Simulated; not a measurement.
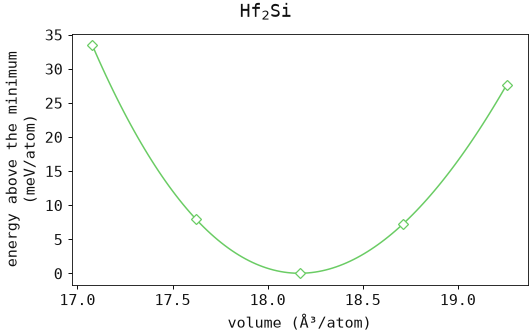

Figure. Energy above the minimum against volume for Hf₂Si, space group I4/mcm (No. 140).

A third-order Birch–Murnaghan fit gives V0 = 18.17 Å³/atom, B0 = 149 GPa and B′ = 3.8. The energy above the minimum is 33.5 meV/atom at volume 17.078 Å³/atom and 27.7 meV/atom at 19.258 Å³/atom; the lowest computed point is at volume 18.168 Å³/atom (0.0 meV/atom), and no other minimum shows. The solid is metallic at every point.

Computed with an electronic-structure code: third-order Birch-Murnaghan fit to density functional energies at scaled volumes of the given relaxed cell, shape and atoms relaxed at each volume; energies count from the fitted minimum; plane waves with PAW datasets, Γ-centred k mesh. Level: PBEsol, no spin polarisation.

| setting | value |
| --- | --- |
| wave cutoff | 420 eV |
| k mesh | 10×10×10 |
| occupations | Gaussian |
| smearing width | 0.1 eV |

Cell as given: a = 5.273 Å, b = 5.273 Å, c = 5.273 Å, α = 103.76°, β = 103.76°, γ = 121.63°; 6 atoms.

Wall times with 6 atoms in the input, where recorded: PBEsol fixed-volume relaxation (4 runs), 66 s to 2.2 min each on one thread of AMD EPYC 7B13 (Zen 3); PBEsol cell relaxation, 3.2 min on one thread of AMD EPYC 7R43 (Zen 3). This isn't a like-for-like benchmark. The hosts were shared with other jobs. The program was a development build.
